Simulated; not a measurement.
**Si$_{16}$S: geometry relaxation (part 4 of 4)**

The same run, continued: Si$_{16}$S (slab, 17 atoms in the cell); DFT PBE, scalar-relativistic, plane waves, PAW, PAW set soft_1, spin-polarised; cutoff 420 eV, 4×4×1 k-mesh, Gaussian smearing of 0.05 eV, collinear spins. The structure derives from a Materials Project entry. The input holds or restrains some coordinates.

Geometry of the input (Å; fractional positions):
```
7.7022  0.0000  0.0000
0.0000  6.3647  0.0000
0.0000  0.0000  19.7525
Si 0.0000  0.9371  0.2025
Si 0.5000  0.9371  0.2025
Si 0.0000  0.5629  0.2025
Si 0.5000  0.5629  0.2025
Si 0.2500  0.4371  0.2588
Si 0.7500  0.4371  0.2588
Si 0.2500  0.0629  0.2588
Si 0.7500  0.0629  0.2588
Si 0.2500  0.9333  0.3721
Si 0.7500  0.9333  0.3721
Si 0.2500  0.5667  0.3721
Si 0.7500  0.5667  0.3721
Si 0.0000  0.4260  0.4178
Si 0.5000  0.4260  0.4178
Si 0.0000  0.0740  0.4178
Si 0.5000  0.0740  0.4178
S  0.2500  0.4260  0.4730
```

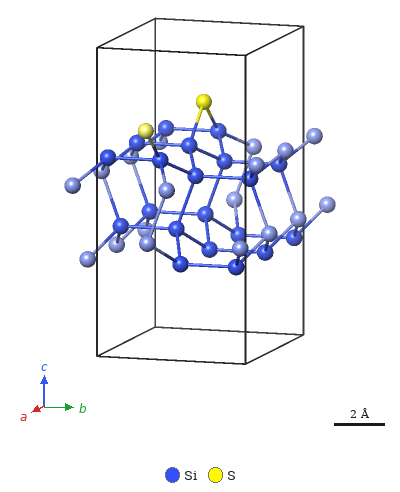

Figure 1. The geometry at step 5 of the log (ball-and-stick view of the cell of the calculation, with the vacuum cut short, seen slightly off an axis; neighbours outside the cell are drawn fainter).

### Trajectory as extended XYZ, continued
```
17
Lattice="7.7022 0.0000 0.0000 0.0000 6.3647 0.0000 0.0000 0.0000 19.7525" Properties=species:S:1:pos:R:3:forces:R:3 step=4 energy=-11066.98640
Si    0.0000    5.9641    4.0000   -0.0887  -0.5796   0.6066
Si    3.8511    5.9641    4.0000    0.0887  -0.5796   0.6066
Si    0.0000    3.5829    4.0000    0.1176   0.5027   0.6162
Si    3.8511    3.5829    4.0000   -0.1176   0.5027   0.6162
Si    1.9255    2.7818    5.1117    0.0000   0.0844  -0.9211
Si    5.7766    2.7818    5.1117    0.0000  -0.1185  -0.5592
Si    1.9255    0.4005    5.1117    0.0000   0.0773  -0.5813
Si    5.7766    0.4005    5.1117    0.0000   0.0631  -0.7049
Si    1.9255    5.9402    7.3491    0.0000   0.0632  -0.0295
Si    5.7766    5.9402    7.3491    0.0000   0.0272   0.1363
Si    1.9255    3.6068    7.3491    0.0000   0.0094  -0.6952
Si    5.7766    3.6068    7.3491    0.0000   0.6048   0.1760
Si    0.0000    2.7113    8.2525    1.1860  -0.0461   0.5306
Si    3.8511    2.7113    8.2525   -1.1860  -0.0461   0.5306
Si    0.0000    0.4710    8.2525   -0.0970  -0.4694  -0.0552
Si    3.8511    0.4710    8.2525    0.0970  -0.4694  -0.0552
S     1.9255    2.7113    9.8139    0.0000   0.3738  -0.2175
17
Lattice="7.7022 0.0000 0.0000 0.0000 6.3647 0.0000 0.0000 0.0000 19.7525" Properties=species:S:1:pos:R:3:forces:R:3 step=5 energy=-11066.99104
Si    0.0000    5.9641    4.0000   -0.0994  -0.5878   0.6201
Si    3.8511    5.9641    4.0000    0.0994  -0.5878   0.6201
Si    0.0000    3.5829    4.0000    0.1216   0.4973   0.6042
Si    3.8511    3.5829    4.0000   -0.1216   0.4973   0.6042
Si    1.9255    2.7818    5.1117    0.0000   0.0759  -0.9330
Si    5.7766    2.7818    5.1117    0.0000  -0.1076  -0.5545
Si    1.9255    0.4005    5.1117    0.0000   0.0733  -0.5611
Si    5.7766    0.4005    5.1117    0.0000   0.0618  -0.7028
Si    1.9255    5.9402    7.3491    0.0000   0.0809  -0.0386
Si    5.7766    5.9402    7.3491    0.0000   0.0311   0.1304
Si    1.9255    3.6068    7.3491    0.0000   0.0343  -0.7200
Si    5.7766    3.6068    7.3491    0.0000   0.6130   0.1568
Si    0.0000    2.7113    8.2525    1.0671  -0.0786   0.4315
Si    3.8511    2.7113    8.2525   -1.0671  -0.0786   0.4315
Si    0.0000    0.4710    8.2525   -0.1183  -0.4650  -0.0634
Si    3.8511    0.4710    8.2525    0.1183  -0.4650  -0.0634
S     1.9255    2.7113    9.7628    0.0000   0.4055   0.0383
17
Lattice="7.7022 0.0000 0.0000 0.0000 6.3647 0.0000 0.0000 0.0000 19.7525" Properties=species:S:1:pos:R:3:forces:R:3 step=6 energy=-11066.99118
Si    0.0000    5.9641    4.0000   -0.0978  -0.5863   0.6181
Si    3.8511    5.9641    4.0000    0.0978  -0.5863   0.6181
Si    0.0000    3.5829    4.0000    0.1212   0.4978   0.6060
Si    3.8511    3.5829    4.0000   -0.1212   0.4978   0.6060
Si    1.9255    2.7818    5.1117    0.0000   0.0771  -0.9317
Si    5.7766    2.7818    5.1117    0.0000  -0.1093  -0.5552
Si    1.9255    0.4005    5.1117    0.0000   0.0740  -0.5642
Si    5.7766    0.4005    5.1117    0.0000   0.0620  -0.7032
Si    1.9255    5.9402    7.3491    0.0000   0.0782  -0.0373
Si    5.7766    5.9402    7.3491    0.0000   0.0306   0.1313
Si    1.9255    3.6068    7.3491    0.0000   0.0304  -0.7162
Si    5.7766    3.6068    7.3491    0.0000   0.6121   0.1598
Si    0.0000    2.7113    8.2525    1.0855  -0.0739   0.4457
Si    3.8511    2.7113    8.2525   -1.0855  -0.0739   0.4457
Si    0.0000    0.4710    8.2525   -0.1152  -0.4657  -0.0622
Si    3.8511    0.4710    8.2525    0.1152  -0.4657  -0.0622
S     1.9255    2.7113    9.7700    0.0000   0.4010   0.0015
```

### Summary

```tsv
quantity	value
outcome	converged under the restraints of the input
electrons treated	70
free energy	−11066.9912 eV
work function, top face	4.99 eV
work function, bottom face	4.76 eV
Fermi energy	−0.971 eV
gap on the k-point mesh	none (metallic)
net moment of the cell	0.00 μB
integrated absolute moment	0.00 μB
final volume	968.31 Å³
work function (upper face)	4.99 eV
largest force (length of the vector) at the end, held atoms and coordinates included	1.176 eV/Å
hardware	4 threads of Arm Neoverse N1, 98 GiB of memory available, shared host
wall time	13 min (CPU time 49 min)
peak memory	1.8 GiB
```

### Notes

The electronic state found may not be the lowest one. Notes on the run: a screening estimate came out negative during mixing; starting moments were lost or changed; the exchange-correlation potential is rough where the density is thin.
